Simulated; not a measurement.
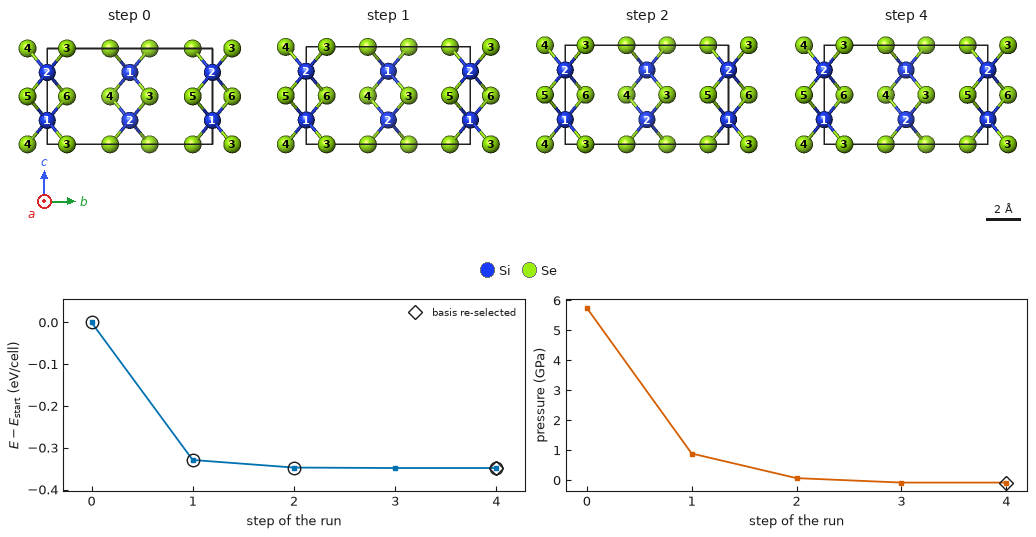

Frames of a relaxation of solid SiSe$_{2}$ (built on the SiSe2-type type), marked on the history of the run. Style: ball-and-stick. Shown: the conventional cell (2 times the calculation's cell), along the a axis. Lengths and directions refer to the drawn axes.

Case: volume 31.205 Å^3/atom.

Level of theory: DFT r2SCAN, scalar-relativistic, plane waves, PAW. (plane-wave cutoff 500 eV; k-point mesh 6 × 6 × 6; occupations gaussian; smearing width 0.05 eV; no spin polarisation; cell relaxed at fixed volume; force threshold 0.04 eV/Å; at most 40 steps)

Describe the path.

The largest moves relative to the cell, 0.095 Å, are those of Se3, Se4, Se5 and Se6. Se4 goes along [−3 −1 0]. Si stays in place. The drawn cell changes at constant volume: a 6.681 → 6.527 Å (−2.3 %), b 9.828 → 9.737 Å (−0.9 %), c 5.703 → 5.892 Å (+3.3 %). Among the contacts that change: Si1–Se3 2.207 → 2.285 Å. The space group stays Ibam (No. 72). The energy falls by 0.348 eV per cell of the calculation in 3 accepted moves (4 points after the start). Largest force component: 1.3 eV/Å at the start, 0.0074 eV/Å at the end. The pressure goes from 5.75 to −0.08 GPa. The SCF was repeated once at an unchanged geometry on a basis and grid sized afresh for the cell, which shifted the energy by less than 0.05 meV per cell of the calculation at most. From step 0 to 1: Se atoms move most (0.08 Å), energy −0.329 eV per cell of the calculation. From step 1 to 2: Se atoms move most (0.02 Å), energy −18.2 meV per cell of the calculation. From step 2 to 4: energy −1.1 meV per cell of the calculation.

Timing: the r2SCAN fixed-volume relaxation behind this (6 atoms in its input) needed 79 s of wall time on 4 threads of Intel Xeon Platinum 8259CL (Skylake/Cascade Lake), with a peak memory of 1.3 GiB. The command was `dft run input.yaml --threads 4 --pin off --max-ram 7168MiB --backend cpu --events-out ev --progress --plain --runs-dir out`. The host was shared, so the time is rough. The program was a development build.
